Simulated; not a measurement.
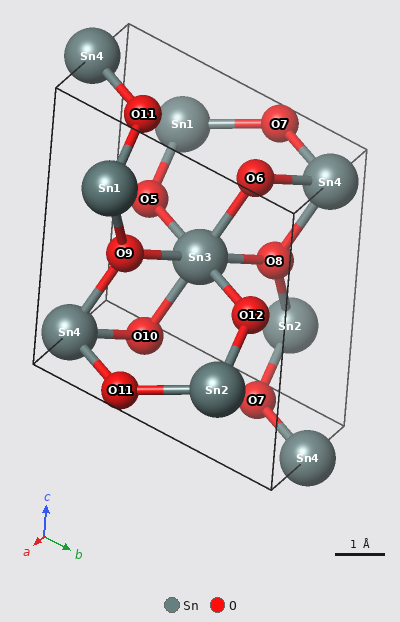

Figure 1. The input geometry of run A (ball-and-stick view of the cell of the calculation, seen slightly off an axis; atoms are numbered from 1 in the order of the input).

# SnO2: a changed input and its effect

System: SnO2 (12 atoms in the cell).
Method of run A: DFT r2SCAN, scalar-relativistic, plane waves, PAW, no spin polarisation.

The structure derives from a Materials Project entry. Text and figures count atoms from 1; the logs count them from 0 in places.

### Input, run A
```yaml
crystal:
  lattice:
    - [-3.1685587304, 3.331865134, 3.3318716786]
    - [3.1685587304, -3.331865134, 3.3318716786]
    - [3.2223391274, 3.383009565, -3.3318716786]
  atoms:
    - { symbol: Sn, position: [0.999968757, 0.249968757, 0.75] }
    - { symbol: Sn, position: [3.1243e-05, 0.750031243, 0.25] }
    - { symbol: Sn, position: [0.5, 0.5, 0.5] }
    - { symbol: Sn, position: [0.5, 0.0, 0.0] }
    - { symbol: O, position: [0.1941001994, 0.1941267273, 0.5000265278] }
    - { symbol: O, position: [0.6941449874, 0.7500445853, 0.9441004021] }
    - { symbol: O, position: [0.1941001994, 0.6940736716, 0.9999734722] }
    - { symbol: O, position: [0.3059441832, 0.7500445853, 0.5558995979] }
    - { symbol: O, position: [0.6940558168, 0.2499554147, 0.4441004021] }
    - { symbol: O, position: [0.3058550126, 0.2499554147, 0.0558995979] }
    - { symbol: O, position: [0.8058998006, 0.3059263284, 2.65278e-05] }
    - { symbol: O, position: [0.8058998006, 0.8058732728, 0.4999734722] }
basis:
  ecutwfc: 500
kpoints:
  mp_grid: { grid: [6, 6, 6] }
hamiltonian:
  xc: r2scan
scf:
  occupations: { method: gaussian, width: 0.02 }
output:
  forces: true
  stress: true
  eigenvalues: true
relax:
  adjacent_minimum: "off"
  f_tol: 0.008
  max_steps: 40
  cell: { stress_tol: 0.015, fix: [a, b, gamma] }
```

Launched with:
```bash
dft run input.yaml --threads 2 --pin off --max-ram 5120MiB --backend cpu --events-out ev --progress --plain --runs-dir out
```

Hardware: 2 threads of Intel Xeon (Granite Rapids), 192 GiB of memory available, shared host.

### Output, shortened to warnings, some set-up lines, iterations and results (run A)
```
Basis set: ecut = 500 eV, 3641 PW (Γ), exchange–correlation on 180×180×180 points (64 copies of the dense FFT grid, shifted against one another)
Symmetry: 4 space group operations
k-points: 68 of 216
Initial density: superposition of atomic densities (neutral atoms: chi_scale 0, normalization atom), corrected by the library's trained network
[...]
SCF iter   1: F=—  HF=-28704.603919 eV  |F-HF|=—  |Δ(HF+E_count)|=         —  Δρ=1.02e-2  dr2=1.07e-1  dr2_τ=5.58e-1  ethr=1.77e-3  ⟨swp⟩=6.1  Hψ=17248  notcnv=0  defer=56
SCF iter   2: F=—  HF=-28704.818578 eV  |F-HF|=—  |Δ(HF+E_count)|=   2.15e-1  Δρ=6.15e-3  dr2=3.04e-2  dr2_τ=1.81e-3  ethr=1.03e-4  ⟨swp⟩=2.9  Hψ=7817  notcnv=0  defer=441
SCF iter   3: F=—  HF=-28704.816574 eV  |F-HF|=—  |Δ(HF+E_count)|=   2.00e-3  Δρ=6.53e-4  dr2=4.53e-4  dr2_τ=1.45e-4  ethr=2.93e-5  ⟨swp⟩=3.0  Hψ=6078  notcnv=0  defer=441
SCF iter   4: F=—  HF=-28704.816791 eV  |F-HF|=—  |Δ(HF+E_count)|=   2.17e-4  Δρ=2.59e-4  dr2=7.33e-5  dr2_τ=1.00e-5  ethr=4.36e-7  ⟨swp⟩=2.0  Hψ=6270  notcnv=0  defer=441
SCF iter   5: F=—  HF=-28704.816878 eV  |F-HF|=—  |Δ(HF+E_count)|=   8.72e-5  Δρ=1.50e-4  dr2=2.69e-5  dr2_τ=3.64e-6  ethr=7.05e-8  ⟨swp⟩=2.1  Hψ=6071  notcnv=0  defer=441
[... 33 lines ...]
SCF iter   3: F=—  HF=-28704.821302 eV  |F-HF|=—  |Δ(HF+E_count)|=   3.93e-7  Δρ=4.87e-6  dr2=1.30e-9  dr2_τ=1.19e-8  ethr=9.80e-12  ⟨swp⟩=2.0  Hψ=6184  notcnv=0
SCF iter   4: F=—  HF=-28704.821302 eV  |F-HF|=—  |Δ(HF+E_count)|=   7.66e-8  Δρ=3.89e-7  dr2=1.54e-10  dr2_τ=2.14e-11  ethr=1.25e-12  ⟨swp⟩=2.0  Hψ=6528  notcnv=0
SCF iter   5: F=-28704.821302 eV  HF=-28704.821302 eV  |F-HF|=1.46e-11  |Δ(HF+E_count)|=  2.18e-11  Δρ=4.31e-8  dr2=1.82e-12  dr2_τ=2.30e-13  ethr=1.00e-12  ⟨swp⟩=7.0  …
SCF 6 converged in 5 iterations: F = -28704.821302 eV  dr2 = 1.82e-12
relax step   6: F+E_penalty+E_count = -28704.82130202 eV  Δ(F+E_penalty+E_count) = -1.071e-4 eV  max|allowed force component| = 3.687e-4 eV/Å  Δτ_max = 0.0000 Å  P = +2.579 …
basis re-selected at this cell: Δ(F+E_penalty+E_count) = -1.071e-4 eV, ΔP = -0.001 GPa vs the last step (what re-selecting the basis moved, of the pressure what is left beyond the Pulay correction that the steps carried, after the strain that the cell walked since its last selection, with what the …
SCF converged after 5 iterations
Free energy (F): -28704.821302 eV
Harris-Foulkes:  -28704.821302 eV  (|F-HF|=1.46e-11)
Internal energy: -28704.821302 eV  (E = F + TS)
E sigma→0 (E₀):  -28704.821302 eV
Fermi energy:    10.028330 eV
--- Per-component energies (eV) ---
  E_band       = -308.990444
  E_kinetic    = 2174.871054
  E_local      = -5706.078147  (includes V_loc(G=0)·N_el)
  E_nonlocal   = 263.563635
  E_hartree    = 2981.342399
  E_xc         = -2072.500534
  E_vxc        = -1246.491802  (∫ρ·V_xc dr)
  E_paw        = -17973.455307  (= ΣΔE_a)
  E_vpaw       = -1836.103053  (= ΣTr[D̂ρ^β])
  E_aug_tail   = 0.007878  (compensation charges beyond the density's cutoff)
  E_vtau       = 78.555194  (kinetic-family band-sum trace: ∫τ·v_τ [+ j·A + Jᵃ·Aᵃ] dr)
  E_ewald      = -8375.258032
  E_core_change = 2.685752  (= ΣΔE_core)
  E_smearing   = -0.000000  (= −TS)
  E_closure    = 0.000000  (closes the sum)
  Σ components = -28704.821302   (vs F -28704.821302, Δ=0.00e0)
--- Forces (eV/Å), atoms counted from 1 ---
  atom   1  Sn    -0.00000000     0.00000000     0.00012585
  atom   2  Sn     0.00000000    -0.00000000    -0.00012585
  atom   3  Sn     0.00000000     0.00000000     0.00000000
  atom   4  Sn     0.00000000     0.00000000    -0.00000000
  atom   5  O     -0.00005211     0.00000324    -0.00036871
  atom   6  O      0.00010174    -0.00000806    -0.00004716
  atom   7  O      0.00005211    -0.00000324    -0.00036871
  atom   8  O     -0.00010174     0.00000806    -0.00004716
  atom   9  O      0.00010174    -0.00000806     0.00004716
  atom  10  O     -0.00010174     0.00000806     0.00004716
  atom  11  O     -0.00005211     0.00000324     0.00036871
  atom  12  O      0.00005211    -0.00000324     0.00036871
  max |Σ_I F_I| component: 5.42e-20 eV/Å
--- Stress (GPa, compression-positive) ---
        1.664570      -1.740613       0.000000
       -1.740613       1.816134      -0.000000
        0.000000      -0.000000       4.257020
  P = ⅓ Tr σ = 2.5792 GPa (25.792 kbar)
[...]
```

The input of run B differs as follows (lines with − go, lines with + come):
```diff
-  ecutwfc: 500
+  ecutwfc: "33.1 Ry"
+  dispersion: d3bjatm
```

Predict how the results change.

The total energies belong to different models, so their difference says nothing on which is more stable or more accurate. The gap on the mesh goes from 1.89 to 1.93 eV. The pressure goes from 2.58 to 2.14 GPa. The volume per atom goes from 11.93 to 11.90 Å³. The SCF takes 33 iterations over all geometry steps against 31.

### Output, shortened to warnings, some set-up lines, iterations and results (run B)
```
Warning: basis.ecutwfc = 450.3484423711014 eV is below the records' recommended 500 eV, and the density's cutoff is lower with it unless basis.ecutrho_ratio is high enough to keep the records' density cutoff: compare with a run at a higher cutoff
Basis set: ecut = 450.3484423711014 eV, 3071 PW (Γ), exchange–correlation on 160×160×160 points (64 copies of the dense FFT grid, shifted against one another)
Symmetry: 4 space group operations
k-points: 68 of 216
Initial density: superposition of atomic densities (neutral atoms: chi_scale 0, normalization atom), corrected by the library's trained network
[...]
SCF iter   1: F=—  HF=-28705.691926 eV  |F-HF|=—  |Δ(HF+E_count)|=         —  Δρ=1.02e-2  dr2=1.07e-1  dr2_τ=5.61e-1  ethr=1.77e-3  ⟨swp⟩=6.0  Hψ=17171  notcnv=0  defer=53
SCF iter   2: F=—  HF=-28705.904989 eV  |F-HF|=—  |Δ(HF+E_count)|=   2.13e-1  Δρ=6.12e-3  dr2=3.05e-2  dr2_τ=1.85e-3  ethr=1.03e-4  ⟨swp⟩=2.9  Hψ=7812  notcnv=0  defer=441
SCF iter   3: F=—  HF=-28705.902926 eV  |F-HF|=—  |Δ(HF+E_count)|=   2.06e-3  Δρ=6.46e-4  dr2=4.33e-4  dr2_τ=1.26e-4  ethr=2.93e-5  ⟨swp⟩=3.0  Hψ=6112  notcnv=0  defer=441
SCF iter   4: F=—  HF=-28705.903130 eV  |F-HF|=—  |Δ(HF+E_count)|=   2.04e-4  Δρ=2.60e-4  dr2=7.69e-5  dr2_τ=1.04e-5  ethr=4.16e-7  ⟨swp⟩=2.0  Hψ=6136  notcnv=0  defer=441
SCF iter   5: F=—  HF=-28705.903131 eV  |F-HF|=—  |Δ(HF+E_count)|=   9.74e-7  Δρ=1.42e-4  dr2=2.45e-5  dr2_τ=3.28e-6  ethr=7.39e-8  ⟨swp⟩=2.0  Hψ=6062  notcnv=0  defer=441
[... 35 lines ...]
SCF iter   4: F=—  HF=-28705.907598 eV  |F-HF|=—  |Δ(HF+E_count)|=   6.81e-8  Δρ=6.37e-7  dr2=3.46e-10  dr2_τ=5.78e-11  ethr=5.82e-12  ⟨swp⟩=2.0  Hψ=6055  notcnv=0
SCF iter   5: F=—  HF=-28705.907598 eV  |F-HF|=—  |Δ(HF+E_count)|=  2.18e-11  Δρ=1.58e-7  dr2=2.72e-11  dr2_τ=4.09e-12  ethr=1.00e-12  ⟨swp⟩=2.0  Hψ=5693  notcnv=0
SCF iter   6: F=-28705.907598 eV  HF=-28705.907598 eV  |F-HF|=2.18e-11  |Δ(HF+E_count)|=  3.64e-12  Δρ=8.92e-8  dr2=8.97e-12  dr2_τ=1.09e-12  ethr=1.00e-12  ⟨swp⟩=7.1  …
SCF 6 converged in 6 iterations: F = -28705.907598 eV  dr2 = 8.97e-12
relax step   6: F+E_penalty+E_count = -28705.90759761 eV  Δ(F+E_penalty+E_count) = +2.409e-4 eV  max|allowed force component| = 3.707e-5 eV/Å  Δτ_max = 0.0000 Å  P = +2.138 …
basis re-selected at this cell: Δ(F+E_penalty+E_count) = +2.409e-4 eV, ΔP = -0.003 GPa vs the last step (what re-selecting the basis moved, of the pressure what is left beyond the Pulay correction that the steps carried, after the strain that the cell walked since its last selection, with what the …
SCF converged after 6 iterations
Free energy (F): -28705.907598 eV
Harris-Foulkes:  -28705.907598 eV  (|F-HF|=2.18e-11)
Internal energy: -28705.907598 eV  (E = F + TS)
E sigma→0 (E₀):  -28705.907598 eV
Fermi energy:    10.083508 eV
--- Per-component energies (eV) ---
  E_band       = -305.076185
  E_kinetic    = 2175.648091
  E_local      = -5697.003996  (includes V_loc(G=0)·N_el)
  E_nonlocal   = 263.643630
  E_hartree    = 2978.569022
  E_xc         = -2072.701101
  E_vxc        = -1246.773063  (∫ρ·V_xc dr)
  E_paw        = -17973.634021  (= ΣΔE_a)
  E_vpaw       = -1836.299324  (= ΣTr[D̂ρ^β])
  E_aug_tail   = 0.016996  (compensation charges beyond the density's cutoff)
  E_vtau       = 78.553562  (kinetic-family band-sum trace: ∫τ·v_τ [+ j·A + Jᵃ·Aᵃ] dr)
  E_ewald      = -8382.028596
  E_disp       = -1.103375  (pairwise vdW)
  E_core_change = 2.685752  (= ΣΔE_core)
  E_smearing   = -0.000000  (= −TS)
  E_closure    = 0.000000  (closes the sum)
  Σ components = -28705.907598   (vs F -28705.907598, Δ=0.00e0)
--- Forces (eV/Å), atoms counted from 1 ---
  atom   1  Sn    -0.00000000     0.00000000     0.00002197
  atom   2  Sn     0.00000000    -0.00000000    -0.00002197
  atom   3  Sn     0.00000000     0.00000000     0.00000000
  atom   4  Sn     0.00000000     0.00000000     0.00000000
  atom   5  O     -0.00001155     0.00000054    -0.00000230
  atom   6  O      0.00003707     0.00002493    -0.00001146
  atom   7  O      0.00001155    -0.00000054    -0.00000230
  atom   8  O     -0.00003707    -0.00002493    -0.00001146
  atom   9  O      0.00003707     0.00002493     0.00001146
  atom  10  O     -0.00003707    -0.00002493     0.00001146
  atom  11  O     -0.00001155     0.00000054     0.00000230
  atom  12  O      0.00001155    -0.00000054     0.00000230
  max |Σ_I F_I| component: 3.39e-21 eV/Å
--- Stress (GPa, compression-positive) ---
        1.413332      -1.480368       0.000000
       -1.480368       1.536271       0.000000
        0.000000       0.000000       3.464321
  P = ⅓ Tr σ = 2.1380 GPa (21.380 kbar)
[...]
```

### The two runs side by side

| quantity | run A | run B |
| --- | --- | --- |
| outcome | converged | converged |
| free energy per atom (eV) | −2392.0684 | −2392.1590 |
| gap on the mesh (eV) | 1.89 | 1.93 |
| pressure (GPa) | 2.58 | 2.14 |
| volume per atom (Å³) | 11.93 | 11.90 |
| largest force (eV/Å) | 0.000 | 0.000 |
| SCF iterations | 31 | 33 |
| irreducible k-points | 68 | 68 |
| wall time (shared host) | 92 s | 83 s |

For run B: These settings are looser than, or depart from, a standard set-up, so the numbers are not reference values for this system. Warnings: the cutoff is below the recommended one.
